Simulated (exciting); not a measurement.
## Energy of Ca along an even scaling of the cell

System: Ca (1 atom in the cell).
Method: Kohn-Sham DFT of a periodic cell, PBE, all-electron LAPW+lo, shipped species files, no spin polarisation (exciting sodium).

The 7 runs differ only in the geometry, by an even scaling of the cell at fixed fractional positions. The structure derives from a Materials Project entry.

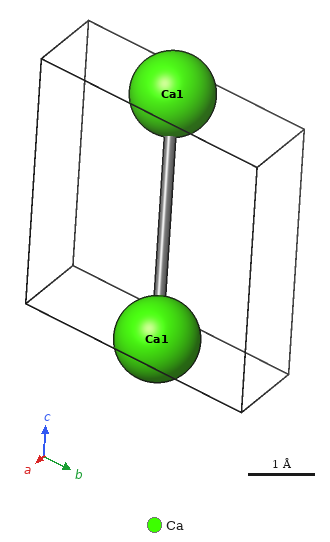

Figure 1. The structure of run 4 (ball-and-stick view of the cell of the calculation, seen slightly off an axis; atoms are numbered from 1 in the order of the input).

### Input of run 4
```
<input>
  <title>Ca</title>
  <structure speciespath="./" tshift="false">
    <crystal scale="1">
      <basevect>-4.167233316486 4.167233316486 4.150055529135</basevect>
      <basevect>4.167233316486 -4.167233316486 4.150055529135</basevect>
      <basevect>4.167233316486 4.167233316486 -4.150055529135</basevect>
    </crystal>
    <species speciesfile="Ca.xml" rmt="2.2">
      <atom coord="0.500000000000 0.500000000000 0.000000000000"/>
    </species>
  </structure>
  <groundstate do="fromscratch" ngridk="9 9 9" rgkmax="8.5" gmaxvr="14" lmaxapw="10" lmaxmat="10" lmaxvr="8" xctype="GGA_PBE" stype="Fermi Dirac" swidth="0.00183747" nempty="8" ValenceRelativity="iora*" epsengy="1e-05" epspot="1e-05" maxscl="60" tforce="true" outputlevel="normal"/>
</input>
```

Command:
```bash
OMP_NUM_THREADS=1 exciting_smp
```

Run 2 has the same physical settings and fractional positions; its lattice vectors (Å) are:
```
  -2.175401    2.175401    2.166434
   2.175401   -2.175401    2.166434
   2.175401    2.175401   -2.166434
```

### Results, with one run withheld

```csv
run,volume per atom (Å³),"free energy per atom, from the lowest run given (meV)"
1,40.155,5.57
2,41.009,?
3,41.864,0.00
4,42.718,0.05
5,43.573,1.80
6,44.427,5.14
7,45.281,10.01
```

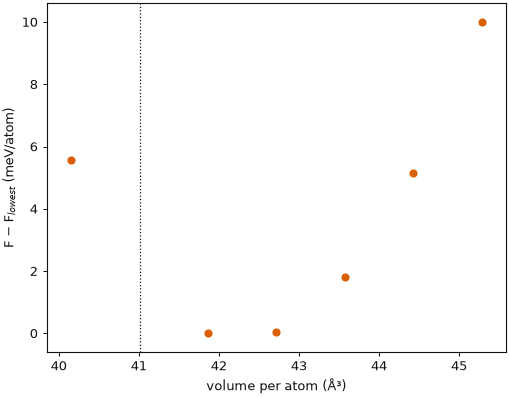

Figure 2. Free energy per atom of the runs given; the dotted line marks run 2.

Estimate the energy of run 2 from the others.

A cubic polynomial in V^(−2/3) (the Birch–Murnaghan form), fitted to the 6 runs given, misses them by at most 0.01 meV per atom. With x = V^(−2/3) − 0.08154 Å⁻², it reads F = 0.34931 − 1266.9 x + 7.4024e+05 x² − 7.4722e+06 x³ (meV per atom). At run 2 it gives 1.81 meV per atom, and the run itself gives 1.77. The fit has its minimum at 42.272 Å³ per atom, where V d²F/dV² gives 16.5 GPa. Cell shape and fractional positions are held, so this is the stiffness under even scaling; the relaxed bulk modulus wasn't computed.

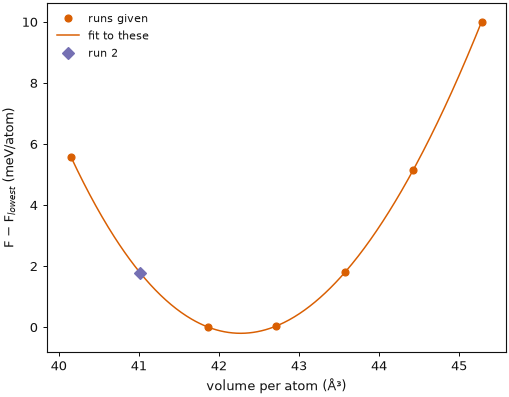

Figure 3. The fit and the withheld run.

### Some lines of the output (run 2)
```
[...]
 Absolute change in total energy   (target) :  0.109479E-02  ( 0.100000E-04)
 Total energy                               :      -680.39795436
 Fermi energy                               :         0.13115953
 DOS at Fermi energy (states/Ha/cell)       :        55.60590283
 Absolute change in total energy   (target) :  0.281209E-03  ( 0.100000E-04)
 Total energy                               :      -680.39794550
 Fermi energy                               :         0.13115957
 DOS at Fermi energy (states/Ha/cell)       :        55.60583945
 Absolute change in total energy   (target) :  0.886175E-05  ( 0.100000E-04)
 Total energy                               :      -680.39794645
 DOS at Fermi energy (states/Ha/cell)       :        55.60583757
 Absolute change in total energy   (target) :  0.950696E-06  ( 0.100000E-04)
 Total energy                               :      -680.39794622
 DOS at Fermi energy (states/Ha/cell)       :        55.60583778
```

Wall time of the runs: PBE equation of state (6 runs), 50 to 70 s each; PBE single point, 66 s. They ran on one thread of Arm Neoverse V1. The times give a sense of scale, and aren't a controlled comparison. The hosts were shared, so the times are rough.
